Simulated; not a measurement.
## Single-point calculation of LiNbO2 (part 3 of 3)

LiNbO2 (slab, 16 atoms in the cell); DFT PBEsol, scalar-relativistic, plane waves, PAW, no spin polarisation; cutoff 420 eV, 9×9×1 k-mesh, Gaussian smearing of 0.05 eV. The structure derives from an entry of the Crystallography Open Database. It belongs to a series of runs on one base structure; here: (0 0 1) slab cut from the bulk.

Geometry of the input (Å; fractional positions):
```
2.8922  0.0000  0.0000
-1.4461  2.5047  0.0000
0.0000  0.0000  34.5028
O  0.3333  0.6667  0.2174
Nb 0.6667  0.3333  0.2555
O  0.3333  0.6667  0.2937
Li 0.0000  0.0000  0.3308
O  0.6667  0.3333  0.3680
Nb 0.3333  0.6667  0.4061
O  0.6667  0.3333  0.4443
Li 0.0000  0.0000  0.4814
O  0.3333  0.6667  0.5186
Nb 0.6667  0.3333  0.5567
O  0.3333  0.6667  0.5949
Li 0.0000  0.0000  0.6320
O  0.6667  0.3333  0.6692
Nb 0.3333  0.6667  0.7073
O  0.6667  0.3333  0.7455
Li 0.0000  0.0000  0.7826
```

Output, continued:
```
--- Forces (eV/Å), atoms counted from 1 ---
  atom   1  O      0.00000000    -0.00000000     3.23222576
  atom   2  Nb     0.00000000    -0.00000000    -3.27506875
  atom   3  O      0.00000000    -0.00000000     0.14040222
  atom   4  Li     0.00000000    -0.00000000    -0.21447756
  atom   5  O     -0.00000000     0.00000000     0.20950124
  atom   6  Nb    -0.00000000     0.00000000    -0.18127693
  atom   7  O     -0.00000000     0.00000000     0.20172809
  atom   8  Li    -0.00000000     0.00000000    -0.22159532
  atom   9  O      0.00000000    -0.00000000     0.19712327
  atom  10  Nb     0.00000000     0.00000000    -0.17837667
  atom  11  O      0.00000000    -0.00000000     0.20287560
  atom  12  Li     0.00000000    -0.00000000    -0.22964773
  atom  13  O     -0.00000000     0.00000000     0.12668266
  atom  14  Nb    -0.00000000     0.00000000    -0.38073302
  atom  15  O     -0.00000000     0.00000000     0.67871963
  atom  16  Li     0.00000000     0.00000000    -0.30803785
  max |Σ_I F_I| component: 4.47e-5 eV/Å
--- Stress (GPa, compression-positive) ---
        0.369254       0.000000       0.000000
        0.000000       0.369254      -0.000000
        0.000000      -0.000000      -2.627369
  P = ⅓ Tr σ = -0.6296 GPa (-6.296 kbar)
--- Band table (eV; the first three rows and the last of 12) ---
  k-point 0: bands = ["-50.9233", "-50.2341", "-49.5708", "-48.7871", "-41.0594", "-40.0717", "-39.4033", "-38.7262", "-27.4016", "-26.6958", "-26.3808", "-26.3808", "-26.0324", "-25.6938", "-25.6938", "-25.1579", "-25.0305", "-25.0305", "-24.2408", "-24.2408", "-15.7322", "-14.9612", "-14.3888", "-14.2928", "-13.6355", "-13.2574", "-12.9490", "-11.0658", "-3.1155", "-2.3182", "-1.6126", "-0.5193", "-0.5193", "-0.3757", "-0.0799", "0.2323", "0.2323", "0.2717", "0.2717", "0.9057", "0.9057", "0.9297", "1.0036", "1.0036", "1.6615", "1.6615", "1.7901", "1.8200", "1.8200", "3.4432", "3.4494", "3.4494", "4.2744", "5.2250", "5.2867", "5.9509", "6.4570", "6.4570", "7.1686", "7.1757", "7.1757", "7.6778", "7.7704", "7.7704", "7.8399", "7.8399", "8.4453", "8.4888", "8.4888", "8.9587", "8.9587", "9.1109"]
  k-point 1: bands = ["-50.8994", "-50.2103", "-49.5470", "-48.7635", "-41.0563", "-40.0682", "-39.3997", "-38.7227", "-27.3546", "-26.6490", "-26.5715", "-26.4179", "-25.9856", "-25.8839", "-25.7308", "-25.2206", "-25.1133", "-25.0675", "-24.4271", "-24.2774", "-15.5809", "-14.8115", "-14.4257", "-14.1422", "-13.6774", "-13.1645", "-12.9737", "-11.0747", "-2.9194", "-2.1293", "-1.4287", "-0.9062", "-0.5489", "-0.3988", "-0.2157", "-0.1383", "0.0822", "0.2266", "0.3853", "0.5247", "0.6240", "0.8092", "0.9669", "1.0502", "1.4317", "1.4681", "1.4749", "1.8713", "2.0587", "2.9034", "3.3805", "3.7594", "4.1465", "4.9460", "5.2282", "5.6142", "6.5948", "6.6674", "6.8568", "7.3117", "7.3118", "7.5205", "7.9762", "7.9807", "8.0136", "8.2421", "8.3966", "8.7324", "8.8910", "9.0687", "9.1136", "9.1732"]
  k-point 2: bands = ["-50.8385", "-50.1494", "-49.4861", "-48.7032", "-41.0485", "-40.0592", "-39.3908", "-38.7137", "-27.2330", "-27.0301", "-26.5280", "-26.5104", "-26.3413", "-25.8646", "-25.8232", "-25.6779", "-25.1599", "-24.9998", "-24.8749", "-24.3688", "-15.2259", "-14.5700", "-14.4021", "-13.8471", "-13.7216", "-13.1543", "-12.8626", "-11.0769", "-2.6718", "-1.9367", "-1.4508", "-1.3122", "-1.1291", "-0.6316", "-0.4570", "-0.4412", "-0.1965", "-0.0046", "0.1324", "0.3626", "0.3647", "0.4932", "0.7140", "1.0300", "1.0326", "1.3183", "1.3808", "1.8400", "1.9702", "2.3688", "3.3875", "3.5960", "3.7728", "4.3240", "4.9917", "5.7328", "6.1858", "7.0931", "7.1142", "7.4422", "7.7434", "7.8039", "8.1223", "8.4218", "8.4685", "8.5575", "8.8049", "9.2778", "9.4863", "9.5361", "9.8843", "9.9426"]
  k-point 11: bands = ["-50.6890", "-50.0002", "-49.3369", "-48.5553", "-41.0297", "-40.0377", "-39.3693", "-38.6922", "-27.5431", "-27.2736", "-26.9267", "-26.8525", "-26.5851", "-26.2234", "-26.1891", "-25.9218", "-25.5601", "-25.3763", "-25.1248", "-24.7079", "-14.8981", "-14.2697", "-14.1029", "-13.5440", "-13.4385", "-12.8794", "-12.5749", "-10.8457", "-3.0971", "-2.3358", "-1.8995", "-1.6715", "-1.5986", "-1.1430", "-1.1291", "-0.9288", "-0.5745", "-0.5376", "-0.4565", "-0.3914", "-0.1887", "-0.0991", "0.2734", "0.3634", "0.4020", "0.7771", "0.8606", "1.3658", "1.4380", "2.1799", "3.3041", "3.3328", "4.1421", "4.8489", "5.5125", "6.4276", "6.8700", "7.6020", "8.2661", "8.6908", "8.9879", "8.9974", "9.2543", "9.5227", "9.6435", "9.7148", "9.7326", "10.1946", "10.3792", "10.3993", "11.1491", "11.4691"]
```

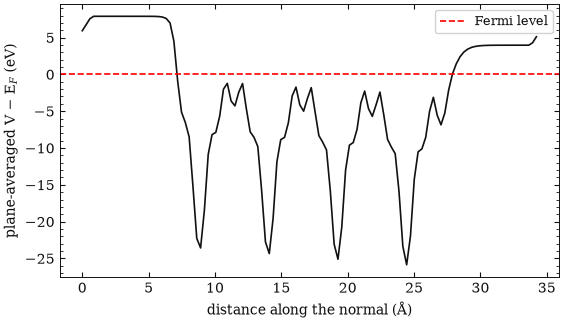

*Plane average of the electrostatic potential energy of an electron across the cell, from the Fermi level.*

The vacuum level lies 3.97 eV above the Fermi level on the upper side and 7.89 eV on the lower.

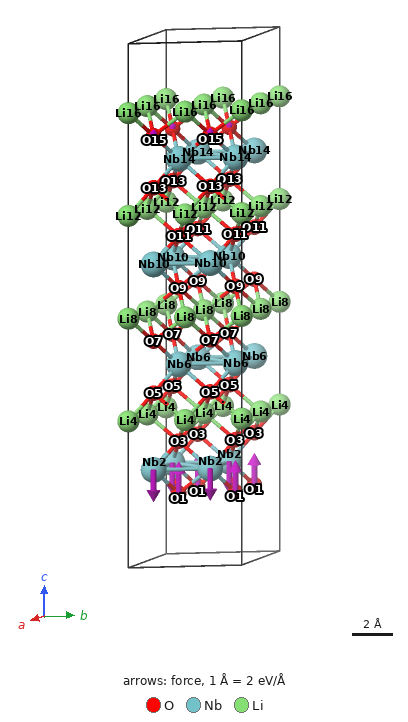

*Forces on the atoms as pink arrows (ball-and-stick view of the 2 × 2 repeat of the cell, with the vacuum cut short, seen slightly off an axis; atoms are numbered from 1 in the order of the input); the smallest are left out.*

The largest act on Nb2 (3.28 eV/Å); O1 (3.23 eV/Å). The geometry is not a stationary point of this energy.

Results in brief:

| quantity | value |
| --- | --- |
| outcome | converged |
| electrons treated | 112 |
| free energy | −23297.6979 eV |
| work function, top face | 3.97 eV |
| work function, bottom face | 7.89 eV |
| Fermi energy | 6.219 eV |
| gap on the k-point mesh | none (metallic) |
| work function (upper face) | 3.97 eV |
| largest force (length of the vector) | 3.275 eV/Å |
| wall time | 71 s (CPU time 2.3 min) |
| peak memory | 0.96 GiB |

Hardware used: 2 threads of Intel Xeon Platinum 8488C (Sapphire Rapids). The host was shared with other jobs. The program was a development build.
